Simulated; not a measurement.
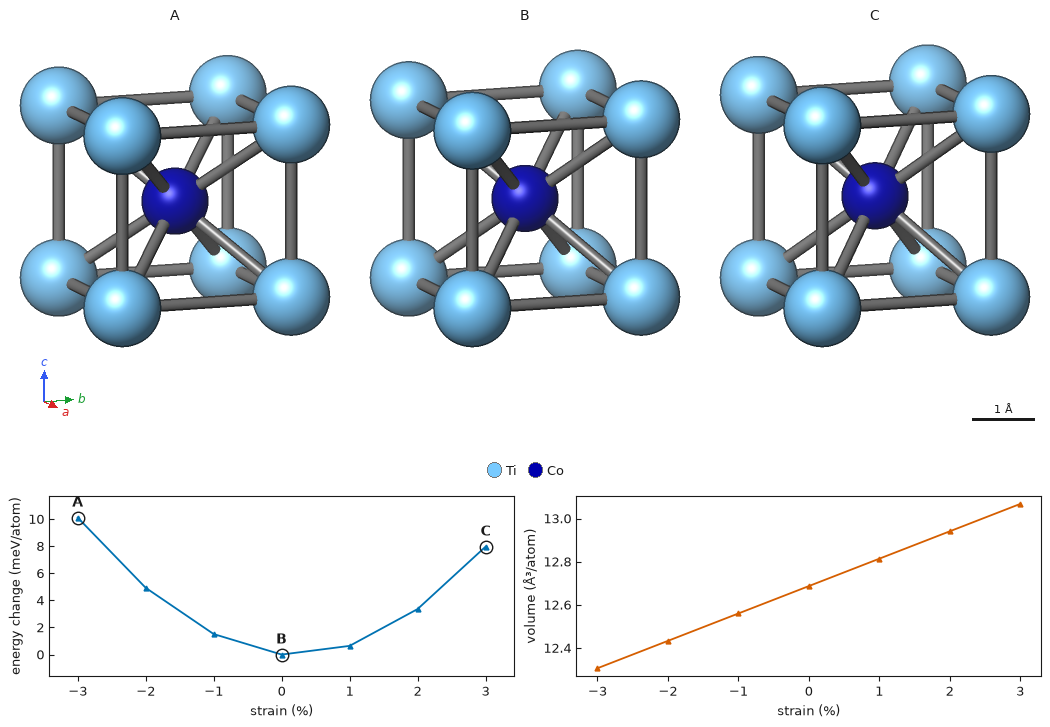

Members of a series of calculations on solid TiCo (set up in Pm-3m), marked on the first curve. Style: ball-and-stick. Shown: the cell of the calculation, slightly off an axis.

All numbers below come from DFT PBEsol, scalar-relativistic, plane waves, PAW. (plane-wave cutoff 420 eV; k-point mesh 18 × 18 × 18; occupations gaussian; smearing width 0.1 eV; collinear spin)

Describe the series.

Strain along c alone, the other axes held, atoms relaxed. A (strain −3.0 %): energy change 10.1 meV/atom, volume 12.31 Å³ per atom. B (strain 0.0 %): energy change 0.0 meV/atom, volume 12.69 Å³ per atom. C (strain 3.0 %): energy change 8.0 meV/atom, volume 13.07 Å³ per atom. The rest compares A with C. The drawn cell changes as follows: a = b unchanged at 2.939 Å, c 2.850 → 3.027 Å (+6.2 %); the volume changes by +6.2 %. Among the bonded contacts that change: Ti–Ti 2.850 → 3.027 Å, Co–Co 2.850 → 3.027 Å, Co–Ti 2.520 → 2.571 Å.

Run times: 7 of the runs behind this (PBEsol single point; inputs of 2 atoms) took 12 to 68 s of wall time each (median 59 s), on one thread of Intel Xeon 6975P-C (Granite Rapids) or Intel Xeon Platinum 8259CL (Skylake/Cascade Lake). The hosts were shared, so the times are rough. The program was a development build.
